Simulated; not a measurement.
# AgSbO3: what the fields show

Input file:

```
crystal:
  lattice:
    - [2.67111, 1.54216, 5.5688]
    - [-2.67111, 1.54216, 5.5688]
    - [0.0, -3.08433, 5.5688]
  atoms:
    - { symbol: Ag, position: [0.63877, 0.63877, 0.63877] }
    - { symbol: Ag, position: [0.36123, 0.36123, 0.36123] }
    - { symbol: Sb, position: [0.83714, 0.83714, 0.83714] }
    - { symbol: Sb, position: [0.16286, 0.16286, 0.16286] }
    - { symbol: O, position: [0.18505, 0.95583, 0.56017] }
    - { symbol: O, position: [0.43983, 0.81495, 0.04417] }
    - { symbol: O, position: [0.04417, 0.43983, 0.81495] }
    - { symbol: O, position: [0.95583, 0.56017, 0.18505] }
    - { symbol: O, position: [0.56017, 0.18505, 0.95583] }
    - { symbol: O, position: [0.81495, 0.04417, 0.43983] }
kpoints:
  mp_grid:
    grid: [4, 4, 4]
hamiltonian:
  xc: pbe
scf:
  convergence:
    dr2_threshold: 1.0e-07
  occupations:
    method: fixed
output:
  write_density: true
  write_potential: true
  volumetric_format: npy
  elf: true
  forces: true
```

Run with:

```sh
python scf.py
```

Below, planes, directions and counts refer to the conventional cell (a = 5.34 Å, b = 5.34 Å, c = 16.71 Å, α = 90.00°, β = 90.00°, γ = 120.00°).

Space group R-3; a structure from a database of computed crystals, not necessarily the ambient phase; not relaxed (largest force 0.5 eV/Å).

These are results of DFT PBE, plane waves, PAW, not measurements.

The density is the valence pseudo-density of a PAW calculation; it isn't the true density close to the nuclei.

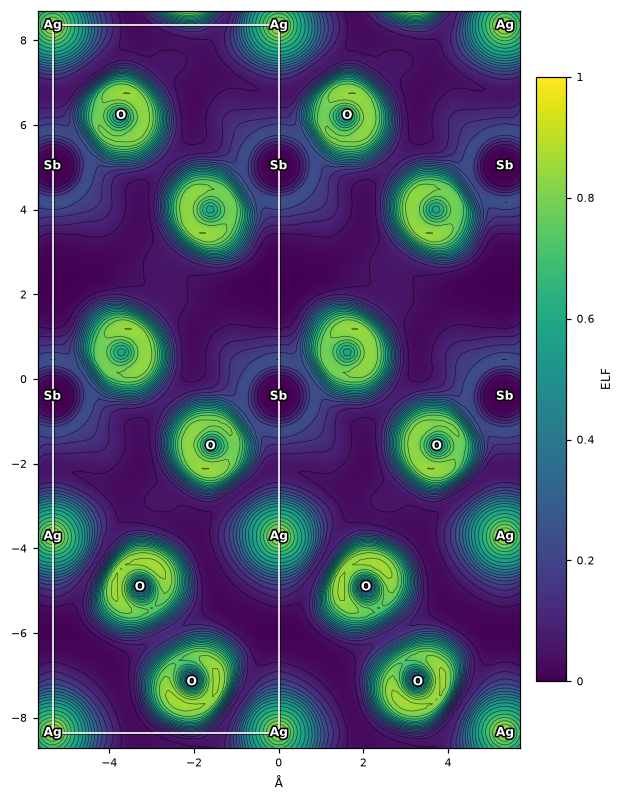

Figure 1. ELF on the (100) plane of the conventional cell.

Read the bonding off the picture.

Answer.
- The section cuts through Ag, Sb and O sites.
- Atoms just off the plane (O, 0.3 Å away) can leave unmarked features too.
- Sb–O (2.01 Å): the ELF peaks at about 0.80 in the valence shell of O, 0.6 Å from its nucleus, and is about 0.30 at the midpoint.
- Ag–O (2.38 Å): the ELF peaks at about 0.85 in the valence shell of O, 0.6 Å from its nucleus, and drops to about 0.10 between the two atoms (no localised pair shows between them).
- Ag–O (2.68 Å): the ELF is about 0.05 at the midpoint; no localised pair shows between them.
- The features right at Ag lie inside the PAW spheres, where the map follows smoothed inner orbitals and isn't to be read closely.

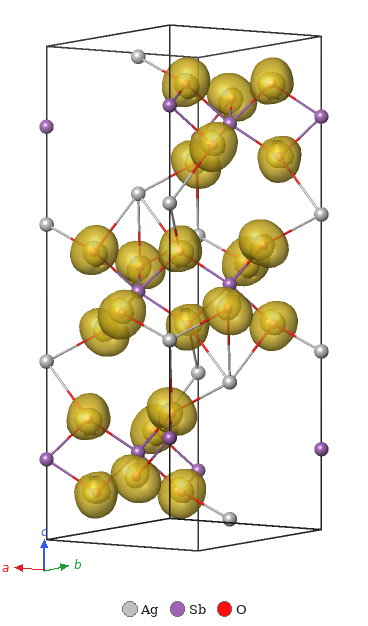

Figure 2. Isosurface of the electron localisation function at 0.75 (yellow), seen at an oblique angle. Only the valence region is drawn (cores and ρ < 0.01 e/Å³ removed). Sticks mark near contacts.

Identify the bonds, lone pairs and shells in this picture.

Answer. The ELF exceeds this value in 18 regions wrapped around O (the valence shell of each), counted in one cell of 30 atoms. Any copies at cell faces, edges or corners count once.


Sb–O (1.99 Å): the ELF peaks at about 0.80 in the valence shell of O, 0.6 Å from its nucleus, and is about 0.30 at the midpoint.

The run behind this (10 atoms in its input) needed 8.5 s on one thread (processor not recorded). The program was a development build.
